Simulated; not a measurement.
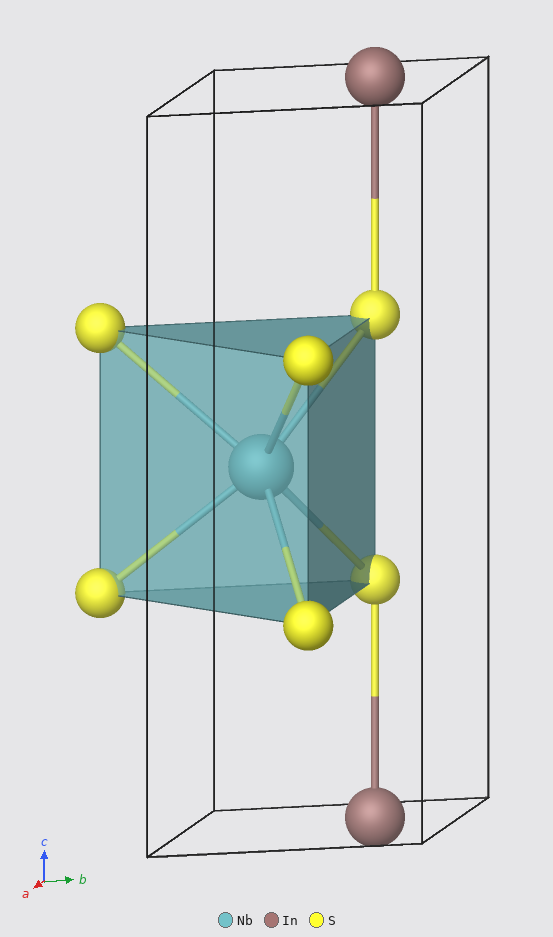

Drawn in the polyhedral manner and seen slightly off an axis. The edges of the conventional unit cell are marked. Some neighbours outside the box are added.

Cell dimensions are a = 3.64 Å, b = 3.64 Å, c = 9.54 Å, α = 90.00°, β = 90.00°, γ = 120.00°.

Bonding distances used: In–S up to 3.21 Å, Nb–S up to 3.41 Å (cut-off distances).

The composition is NbInS2.

Determine the space group.

Answer. P-6m2 (No. 187), with Nb on 1f, In on 1c and S on 2h.

Describe the bonded network.

Answer. The bonds build a three-dimensional framework.

Which coordination polyhedra are shown, and how do they join?

Answer. The polyhedra are NbS6 trigonal prisms; they share edges.

It goes back to a structure listed in the Materials Project. Earlier steps of the study may have refined or changed the cell and positions. The program was used for an electronic-structure calculation on it.

At this level of theory the cell isn't at rest (stretched, at -10 GPa and force components up to 2.6 eV/Å), so its distances can differ from those at equilibrium, the more so the softer the solid.

The PBE single point behind this (4 atoms in its input) needed 5.8 s (wall time) on one thread (processor not recorded). Launch command: `dft run input.yaml --threads 1 --pin off --max-ram 1331MiB --backend cpu --events-out ev --progress --plain --runs-dir out`. The program was a development build.
